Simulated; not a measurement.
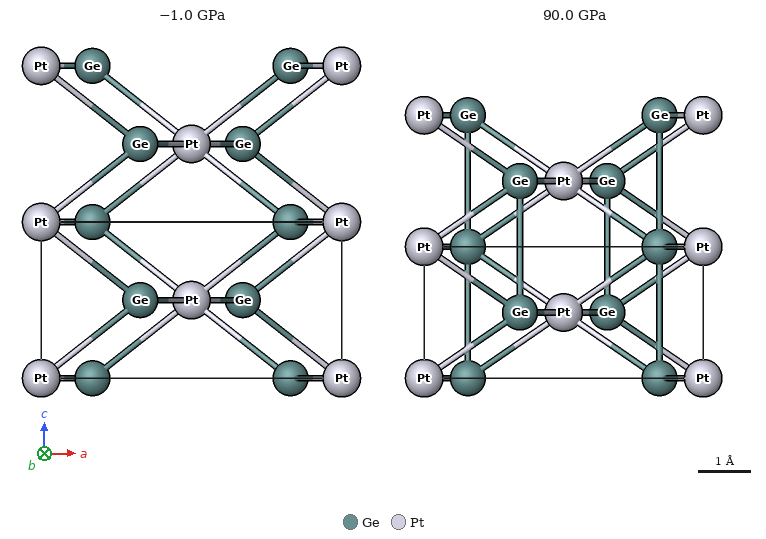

Solid Ge$_{2}$Pt (set up in Pnnm), relaxed (cell and atoms) at several target pressures. The picture shows the first and the last member. A ball-and-stick model of the cell of the calculation, repeated 1 × 1 × 2 with one cell outlined, seen along the b axis.

Computed with an electronic-structure code: DFT PBE, scalar-relativistic, plane waves, PAW. (plane-wave cutoff 420 eV; k-point mesh 6 × 6 × 12 at −1.0 to 25.0, 8 × 6 × 14 at 50.0 and 90.0 GPa; occupations gaussian; smearing width 0.1 eV; no spin polarisation; cell and atoms relaxed; force threshold 0.008 eV/Å)

```json
{"pressure (GPa)": "−1.0", "volume (Å³/atom)": "18.459", "a (Å)": "5.825", "b (Å)": "6.282", "c (Å)": "3.026"}
{"pressure (GPa)": "0.0", "volume (Å³/atom)": "18.258", "a (Å)": "5.825", "b (Å)": "6.273", "c (Å)": "2.998"}
{"pressure (GPa)": "1.0", "volume (Å³/atom)": "?", "a (Å)": "?", "b (Å)": "?", "c (Å)": "?"}
{"pressure (GPa)": "4.0", "volume (Å³/atom)": "17.630", "a (Å)": "5.796", "b (Å)": "6.237", "c (Å)": "2.926"}
{"pressure (GPa)": "12.0", "volume (Å³/atom)": "16.700", "a (Å)": "5.739", "b (Å)": "6.157", "c (Å)": "2.835"}
{"pressure (GPa)": "25.0", "volume (Å³/atom)": "15.663", "a (Å)": "5.650", "b (Å)": "6.048", "c (Å)": "2.750"}
{"pressure (GPa)": "50.0", "volume (Å³/atom)": "14.346", "a (Å)": "5.526", "b (Å)": "5.879", "c (Å)": "2.649"}
{"pressure (GPa)": "90.0", "volume (Å³/atom)": "13.020", "a (Å)": "5.406", "b (Å)": "5.672", "c (Å)": "2.548"}
```

Question: Fill in the missing row.

Answer: Murnaghan's form V = V₀(1 + B′P/B₀)^(−1/B′), with V₀ = 18.258 Å³ from the row at zero pressure, fits the other rows with B₀ = 110 GPa and B′ = 4.66 (largest miss 0.042 Å³). At 1.0 GPa it gives 18.258 × (1 + 4.66 × 1.0/110)^(−1/4.66) = 18.096 Å³ per atom. The calculation gives 18.084 Å³/atom (a = 5.819 Å, b = 6.263 Å, c = 2.977 Å). The estimate is 0.012 Å³/atom too high. From the first member to the last: Pt–Pt 3.026 → 2.548 Å, Ge–Ge 3.026 → 2.548 Å, Ge–Ge 2.552 → 2.217 Å.

The whole series:

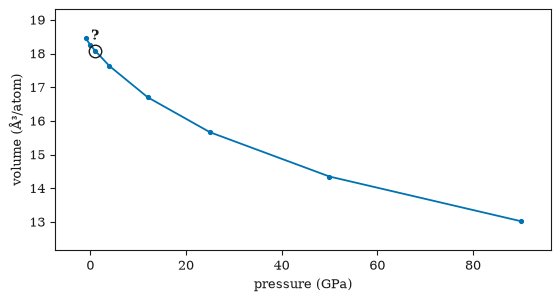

Time and hardware: 8 of the runs behind this (inputs of 6 atoms) took 78 s to 1.8 min of wall time each (median 91 s), on one thread of AMD EPYC 9R45 (Zen 5) or Intel Xeon 6975P-C (Granite Rapids). Of these: PBE cell relaxation, 78 s. Launch command: `dft run input.yaml --threads 1 --pin off --max-ram 2560MiB --backend cpu --events-out ev --progress --plain --runs-dir out`. The hosts were shared, and the program was a development build.
